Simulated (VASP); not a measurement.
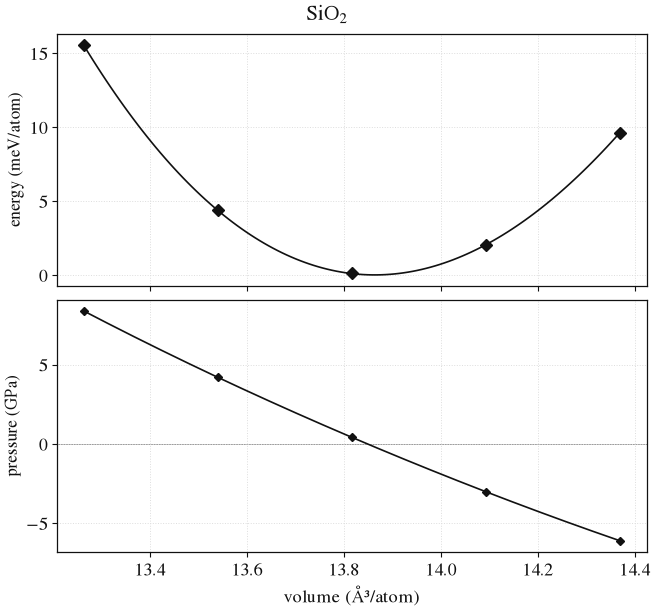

The figure shows the energy and pressure against volume for SiO₂, space group P4_12_12 (No. 92).

The given structure:
```
Si O
1.0
     4.92965    0.00000    0.00000
     0.00000    4.92965    0.00000
     0.00000    0.00000    6.82267
Si O
4 8
Cartesian
  3.9784 0.9512 5.1170
  3.4160 3.4160 3.4113
  0.9512 3.9784 1.7057
  1.5136 1.5136 0.0000
  0.5814 1.1667 5.5563
  1.2981 3.0462 0.4393
  4.3483 3.7630 2.1449
  3.6315 1.8834 3.8506
  3.0462 1.2981 6.3834
  3.7630 4.3483 4.6777
  1.8834 3.6315 2.9721
  1.1667 0.5814 1.2664
```

How it was computed, with VASP 6.6.1: plane-wave DFT, no spin polarisation; energies at scaled volumes of the given cell, shape and fractions fixed, counted from the fit's minimum, third-order Birch-Murnaghan fit. Level: LDA.

- k mesh: 6×6×4
- occupations: Gaussian
- smearing width: 0.02 eV
- potentials: VASP PAW LDA potentials, recommended
- wave cutoff: 520 eV

Q: Give the fitted equation-of-state parameters.

A: A third-order Birch–Murnaghan fit gives V0 = 13.86 Å³/atom, B0 = 178 GPa and B′ = 4.1.

Q: What does the pressure do across the range?

A: It falls from 8.37 GPa at volume 13.26 Å³/atom to −6.11 GPa at 14.37 Å³/atom, and changes sign near 13.85 Å³/atom.

Limits of the calculation: the atomic fractions, and in a volume scan the shape, are frozen while scaling, which makes layered, chain and framework solids too stiff.

The computed values:

| volume (Å³/atom) | energy (meV/atom) | pressure (GPa) |
| --- | --- | --- |
| 13.26 | 15.53 | 8.37 |
| 13.54 | 4.36 | 4.19 |
| 13.82 | 0.10 | 0.41 |
| 14.09 | 2.03 | −3.02 |
| 14.37 | 9.60 | −6.11 |

Run times: 6 timed runs behind this (LDA equation of state; inputs of 12 atoms) took 24 s to 2.4 min of wall time each (median 32 s), on 4 MPI ranks of Intel Xeon Platinum 8488C (Sapphire Rapids). Launch command: `mpirun -np 4 vasp_std > vasp.out`. The hosts were shared with other jobs.
